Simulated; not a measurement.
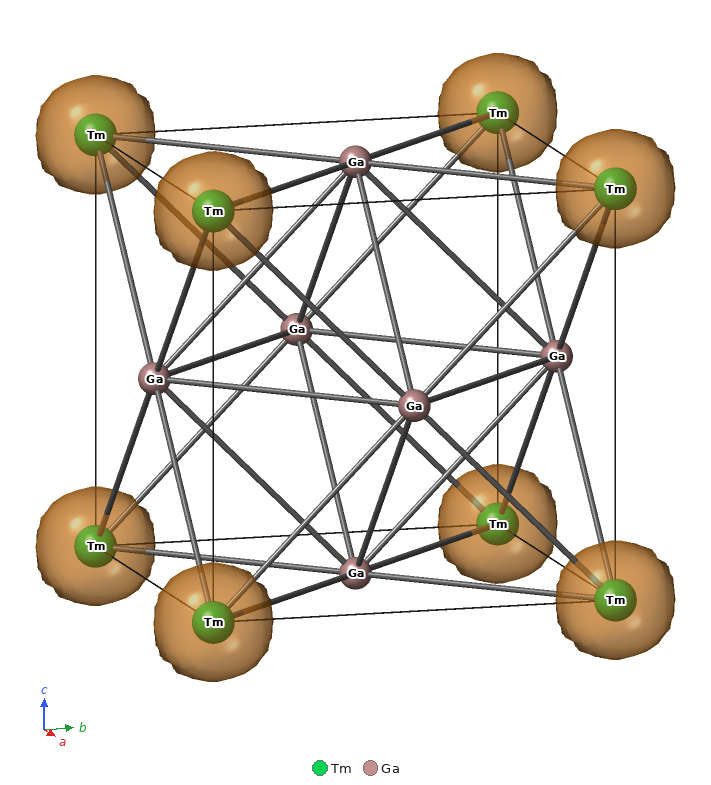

Figure. TmGa3. Isosurfaces of the magnetisation density (up minus down) at +0.3 (orange) and −0.3 e/Å³ (purple), seen slightly off an axis. Sticks mark near contacts.

Space group Pm-3m; the SCF solution may not be the lowest one; no Hubbard U on the f states and no spin–orbit coupling; spin-polarised.

These are results of Kohn-Sham DFT of a periodic cell, PBEsol with D3(BJ), built-in PAW, not measurements.

In a PAW calculation such maps are meaningful between the atoms, not at the nuclei.

```
CELL_PARAMETERS angstrom
4.09148 0.00000 0.00000
0.00000 4.09148 0.00000
0.00000 0.00000 4.09148
ATOMIC_POSITIONS crystal
Tm 0.00000 0.00000 0.00000
Ga 0.50000 0.50000 0.00000
Ga 0.50000 0.00000 0.50000
Ga 0.00000 0.50000 0.50000
```

Question: Where is the spin, and how is it ordered?

Answer: The spin density sits on Tm: +1.2 μB in one cell of 4 atoms: parallel moments, as they must be, since the calculation's own cell holds one magnetic site. The cell of the calculation (4 atoms) carries 1.1 μB of net spin moment. Only one sign reaches the isovalue.

The PBEsol+D3(BJ) cell relaxation behind this (4 atoms in its input) needed 22 s (wall time) on 2 threads of Intel Xeon Platinum 8488C (Sapphire Rapids), with a peak memory of 0.51 GiB. The host was shared, and the program was a development build.
